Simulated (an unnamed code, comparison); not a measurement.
System: MgNiGe (orthorhombic TiNiSi type), space group Pnma (No. 62).

Calculation (unnamed code): density functional and related methods for the ideal system with static nuclei, beside a published experiment.

measurement temperature 300 K; method PBEsol; wave cutoff 420 eV; k mesh 6x10x6.

The measurement: single-crystal X-ray diffraction; bulk crystal.

What does the calculation give for the comparison of calculated and measured values of the bond length? The cases: Ni-Ge no.1; Ni-Ge no.3; Ni-Mg no.4; Mg-Ge no.6.

The mean deviation, computed less measured, is −0.025 Å and the mean absolute deviation 0.025 Å; every computed value is too low. The values, computed (measured): Ni-Ge no.1 2.371 (2.391); Ni-Ge no.3 2.405 (2.436); Ni-Mg no.4 2.709 (2.737); Mg-Ge no.6 2.781 (2.800).

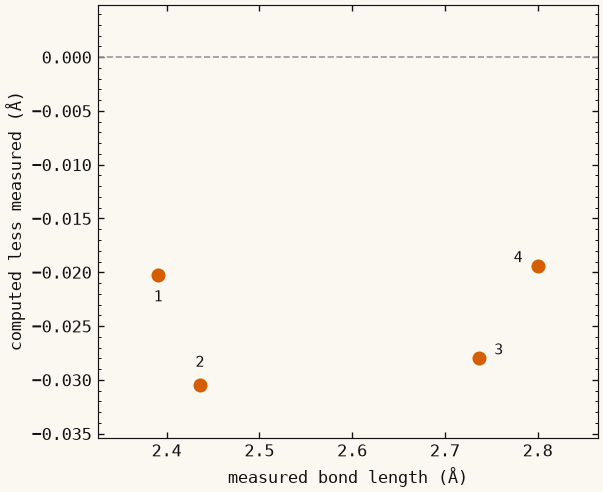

The deviations are plotted against the measured values. Points: 1 = Ni-Ge no.1; 2 = Ni-Ge no.3; 3 = Ni-Mg no.4; 4 = Mg-Ge no.6.

Cost: 6 of the runs behind this (unnamed code; inputs of 12 atoms) needed 4.8 s to 3.1 min of wall time each (median 95 s), on 4 threads of Intel Xeon Platinum 8559C (Emerald Rapids). The hosts were shared, so the times are rough. The unnamed code was a development build.
